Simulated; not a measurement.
**What a change does: single-point calculation on CuSbTe$_{2}$**

System: CuSbTe$_{2}$ (4 atoms in the cell).
Method of the first run: DFT PBE, scalar-relativistic, plane waves, PAW, no spin polarisation.

The structure was made by swapping elements on the sites of another compound; it need not be a known phase. Text and figures count atoms from 1; the logs count them from 0 in places.

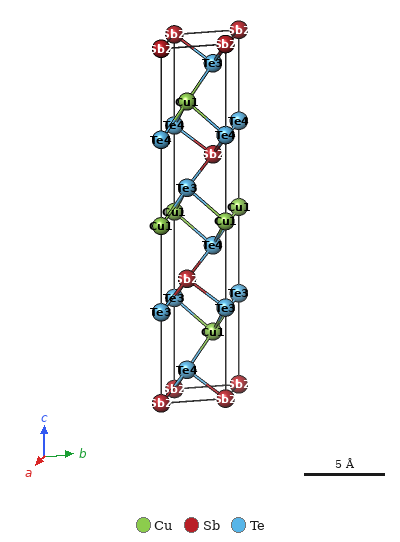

Figure 1. The structure as given in the input (ball-and-stick view of the cell 3 times as large as that of the calculation, set on its symmetry axes, seen at an oblique angle; atoms are numbered from 1 in the order of the input). Near neighbours in the crystal (not all of them lie inside the picture): Cu has 6 Te at 3.19 Å; Sb has 6 Te at 3.01 Å; Te has 3 Cu at 3.19 Å and 3 Sb at 3.01 Å.

**The input, the first run**
```yaml
crystal:
  lattice:
    - [2.1253256829, 1.2270573551, 7.5630945497]
    - [-2.1253256829, 1.2270573551, 7.5630945497]
    - [0.0, -2.4541147103, 7.5630945497]
  atoms:
    - { symbol: Cu, position: [0.5, 0.5, 0.5] }
    - { symbol: Sb, position: [0.0, 0.0, 0.0] }
    - { symbol: Te, position: [0.2567092265, 0.2567092265, 0.2567092265] }
    - { symbol: Te, position: [0.7432907735, 0.7432907735, 0.7432907735] }
basis:
  ecutwfc: 420
kpoints:
  mp_grid: { grid: [6, 6, 6] }
hamiltonian:
  xc: pbe
scf:
  occupations: { method: gaussian, width: 0.1 }
output:
  forces: true
  stress: true
  eigenvalues: true
```

Launched with:
```bash
dft run input.yaml --threads 1 --pin off --max-ram 1331MiB --backend cpu --events-out ev --progress --plain --runs-dir out
```

Hardware: 1 thread of an x86-64 CPU, shared host.

**Output, shortened to warnings, some set-up lines, iterations and results (the first run)**
```
Basis set: ecut = 420 eV, 2317 PW (Γ), FFT grids on a1−a3, a2−a3, a3, exchange–correlation on 60×60×108 points (8 copies of the dense FFT grid, shifted against one another)
Symmetry: 12 space group operations
k-points: 32 of 216
Initial density: superposition of atomic densities (neutral atoms: chi_scale 0, normalization atom), corrected by the library's trained network
[...]
SCF iter   1: F=—  HF=-27068.705127 eV  |F-HF|=—  |Δ(HF+E_count)|=         —  Δρ=1.65e-3  dr2=3.51e-3  ethr=1.77e-3  ⟨swp⟩=7.9  Hψ=5545  notcnv=0  defer=1
SCF iter   2: F=—  HF=-27068.705712 eV  |F-HF|=—  |Δ(HF+E_count)|=   5.85e-4  Δρ=1.24e-3  dr2=1.09e-3  ethr=5.32e-6  ⟨swp⟩=2.8  Hψ=2769  notcnv=0  defer=1
SCF iter   3: F=—  HF=-27068.705724 eV  |F-HF|=—  |Δ(HF+E_count)|=   1.19e-5  Δρ=1.33e-3  dr2=1.19e-3  ethr=1.65e-6  ⟨swp⟩=2.0  Hψ=2274  notcnv=0  defer=1
SCF iter   4: F=—  HF=-27068.705475 eV  |F-HF|=—  |Δ(HF+E_count)|=   2.49e-4  Δρ=3.82e-4  dr2=1.37e-4  ethr=1.65e-6  ⟨swp⟩=2.0  Hψ=1434  notcnv=0  defer=1
SCF iter   5: F=—  HF=-27068.705445 eV  |F-HF|=—  |Δ(HF+E_count)|=   2.98e-5  Δρ=1.10e-4  dr2=1.15e-5  ethr=2.07e-7  ⟨swp⟩=2.7  Hψ=2024  notcnv=0  defer=1
SCF iter   6: F=—  HF=-27068.705461 eV  |F-HF|=—  |Δ(HF+E_count)|=   1.61e-5  Δρ=1.69e-5  dr2=3.06e-7  ethr=1.75e-8  ⟨swp⟩=2.0  Hψ=1438  notcnv=0  defer=1
SCF iter   7: F=-27068.705461 eV  HF=-27068.705461 eV  |F-HF|=1.35e-9  |Δ(HF+E_count)|=   7.96e-9  Δρ=2.00e-6  dr2=3.82e-9  ethr=1.52e-10  ⟨swp⟩=10.0  Hψ=6013  notcnv=0
SCF 1 converged in 7 iterations: F = -27068.705461 eV  dr2 = 3.82e-9
SCF converged after 7 iterations
Free energy (F): -27068.705461 eV
Harris-Foulkes:  -27068.705461 eV  (|F-HF|=1.35e-9)
Internal energy: -27068.696445 eV  (E = F + TS)
E sigma→0 (E₀):  -27068.700953 eV
Entropy (-TS):   -0.009016 eV (-2.254 meV/atom)
Fermi energy:    8.933631 eV
--- Per-component energies (eV) ---
  E_band       = -1193.083700
  E_kinetic    = 865.840708
  E_local      = -9538.716030  (includes V_loc(G=0)·N_el)
  E_nonlocal   = 148.372720
  E_hartree    = 4739.697466
  E_xc         = -472.220086
  E_vxc        = -414.081420  (∫ρ·V_xc dr)
  E_paw        = -15577.830980  (= ΣΔE_a)
  E_vpaw       = -1733.894915  (= ΣTr[D̂ρ^β])
  E_aug_tail   = -0.000062  (compensation charges beyond the density's cutoff)
  E_ewald      = -7233.840182
  E_smearing   = -0.009016  (= −TS)
  E_closure    = 0.000000  (closes the sum)
  Σ components = -27068.705461   (vs F -27068.705461, Δ=0.00e0)
--- Forces (eV/Å), atoms counted from 1 ---
  atom   1  Cu     0.00000000     0.00000000    -0.00000000
  atom   2  Sb     0.00000000    -0.00000000     0.00000000
  atom   3  Te     0.00000000     0.00000000    -1.48202546
  atom   4  Te     0.00000000    -0.00000000     1.48202546
  max |Σ_I F_I| component: 2.22e-16 eV/Å
--- Stress (GPa, compression-positive) ---
        0.240544       0.000000      -0.000000
        0.000000       0.240544       0.000000
       -0.000000       0.000000      -2.708336
  P = ⅓ Tr σ = -0.7424 GPa (-7.424 kbar)
```

For the second run the input was changed thus:
```diff
-  mp_grid: { grid: [6, 6, 6] }
+  mp_grid: { grid: [12, 12, 12] }
```

Predict how the results change.

The free energy of the second run is 11.9 meV per atom lower, which measures how much it depends on this numerical setting. The largest force goes from 1.482 to 1.512 eV/Å. The number of SCF iterations is the same. The irreducible k-points go from 32 to 189.

**Output, shortened to warnings, some set-up lines, iterations and results (the second run)**
```
Basis set: ecut = 420 eV, 2317 PW (Γ), FFT grids on a1−a3, a2−a3, a3, exchange–correlation on 60×60×108 points (8 copies of the dense FFT grid, shifted against one another)
Symmetry: 12 space group operations
k-points: 189 of 1728
Initial density: superposition of atomic densities (neutral atoms: chi_scale 0, normalization atom), corrected by the library's trained network
[...]
SCF iter   1: F=—  HF=-27068.753454 eV  |F-HF|=—  |Δ(HF+E_count)|=         —  Δρ=1.86e-3  dr2=6.14e-3  ethr=1.77e-3  ⟨swp⟩=7.9  Hψ=32804  notcnv=0  defer=6
SCF iter   2: F=—  HF=-27068.753237 eV  |F-HF|=—  |Δ(HF+E_count)|=   2.17e-4  Δρ=7.05e-4  dr2=4.14e-4  ethr=9.31e-6  ⟨swp⟩=2.9  Hψ=15189  notcnv=0  defer=6
SCF iter   3: F=—  HF=-27068.753350 eV  |F-HF|=—  |Δ(HF+E_count)|=   1.13e-4  Δρ=1.11e-3  dr2=9.13e-4  ethr=6.27e-7  ⟨swp⟩=2.0  Hψ=13407  notcnv=0  defer=6
SCF iter   4: F=—  HF=-27068.753147 eV  |F-HF|=—  |Δ(HF+E_count)|=   2.03e-4  Δρ=1.91e-4  dr2=4.78e-5  ethr=6.27e-7  ⟨swp⟩=2.0  Hψ=13390  notcnv=0  defer=6
SCF iter   5: F=—  HF=-27068.753151 eV  |F-HF|=—  |Δ(HF+E_count)|=   3.46e-6  Δρ=9.72e-5  dr2=7.98e-6  ethr=7.25e-8  ⟨swp⟩=2.4  Hψ=13189  notcnv=0  defer=6
SCF iter   6: F=—  HF=-27068.753149 eV  |F-HF|=—  |Δ(HF+E_count)|=   1.42e-6  Δρ=2.47e-5  dr2=5.09e-7  ethr=1.21e-8  ⟨swp⟩=2.0  Hψ=8572  notcnv=0  defer=6
SCF iter   7: F=-27068.753149 eV  HF=-27068.753149 eV  |F-HF|=4.29e-9  |Δ(HF+E_count)|=   7.53e-8  Δρ=2.61e-6  dr2=5.12e-9  ethr=1.52e-10  ⟨swp⟩=10.2  Hψ=37243  notcnv=0
SCF 1 converged in 7 iterations: F = -27068.753149 eV  dr2 = 5.12e-9
SCF converged after 7 iterations
Free energy (F): -27068.753149 eV
Harris-Foulkes:  -27068.753149 eV  (|F-HF|=4.29e-9)
Internal energy: -27068.744798 eV  (E = F + TS)
E sigma→0 (E₀):  -27068.748974 eV
Entropy (-TS):   -0.008352 eV (-2.088 meV/atom)
Fermi energy:    8.895890 eV
--- Per-component energies (eV) ---
  E_band       = -1193.457780
  E_kinetic    = 865.694369
  E_local      = -9538.175200  (includes V_loc(G=0)·N_el)
  E_nonlocal   = 148.205258
  E_hartree    = 4739.256677
  E_xc         = -472.203380
  E_vxc        = -414.058632  (∫ρ·V_xc dr)
  E_paw        = -15577.682279  (= ΣΔE_a)
  E_vpaw       = -1733.630709  (= ΣTr[D̂ρ^β])
  E_aug_tail   = -0.000062  (compensation charges beyond the density's cutoff)
  E_ewald      = -7233.840182
  E_smearing   = -0.008352  (= −TS)
  E_closure    = -0.000000  (closes the sum)
  Σ components = -27068.753149   (vs F -27068.753149, Δ=0.00e0)
--- Forces (eV/Å), atoms counted from 1 ---
  atom   1  Cu     0.00000000     0.00000000    -0.00000000
  atom   2  Sb     0.00000000    -0.00000000    -0.00000000
  atom   3  Te     0.00000000     0.00000000    -1.51184282
  atom   4  Te     0.00000000    -0.00000000     1.51184282
  max |Σ_I F_I| component: 4.44e-16 eV/Å
--- Stress (GPa, compression-positive) ---
        0.001410       0.000000      -0.000000
        0.000000       0.001410       0.000000
       -0.000000       0.000000      -2.624233
  P = ⅓ Tr σ = -0.8738 GPa (-8.738 kbar)
```

**The two runs side by side**

```csv
quantity,the first run,the second run
outcome,converged,converged
free energy per atom (eV),−6767.1764,−6767.1883
"energy per atom, smearing taken to zero (eV)",−6767.1752,−6767.1872
gap on the mesh (eV),0.00,0.00
pressure (GPa),−0.74,−0.87
largest force (eV/Å),1.482,1.512
SCF iterations,7,7
irreducible k-points,32,189
plane waves at Γ,2317,2317
wall time (shared host),16 s,86 s
```
